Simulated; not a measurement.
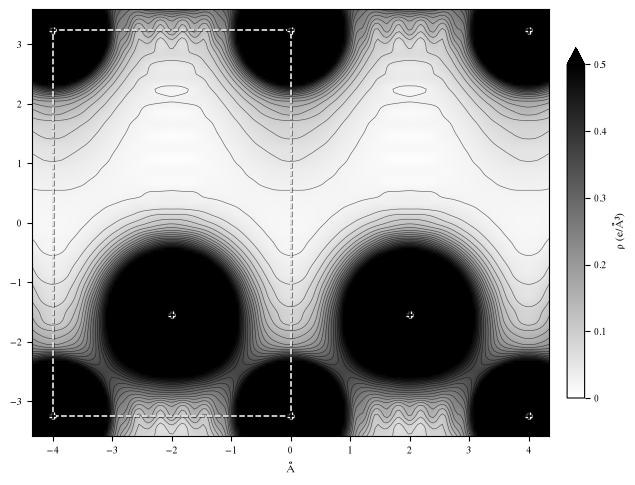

The valence electron density on a plane through atoms (crosses mark nuclei in the plane).

Level of theory: DFT PBEsol, scalar-relativistic, plane waves, PAW.

Candidates:
A. CuI, a = 4.00 Å, b = 4.00 Å, c = 6.48 Å, α = 90.00°, β = 90.00°, γ = 90.00°. Space group P4/nmm; a structure from a database of computed crystals, not necessarily the ambient phase; computed without spin polarisation.
B. MgPb$_{2}$WO$_{6}$, a = 7.95 Å, b = 7.95 Å, c = 7.95 Å, α = 90.00°, β = 90.00°, γ = 90.00°. Space group Fm-3m; a structure from a database of computed crystals, not necessarily the ambient phase.

Question: Which candidate gave the map?

Answer: Candidate A: CuI on the (100) plane of the conventional cell, which holds Cu and I. Cu–I (2.62 Å): ρ at the midpoint is about 0.4 e/Å³, with its minimum of 0.36 e/Å³ about 1.1 Å from Cu.

Timing: of two timed runs behind this (PBEsol cell relaxation; inputs of 4 to 10 atoms), the shorter took 17 s of wall time and the longer 32 s, on 1 to 2 threads of Arm Neoverse V2 or Intel Xeon 6975P-C (Granite Rapids). The hosts were shared with other jobs. The program was a development build.
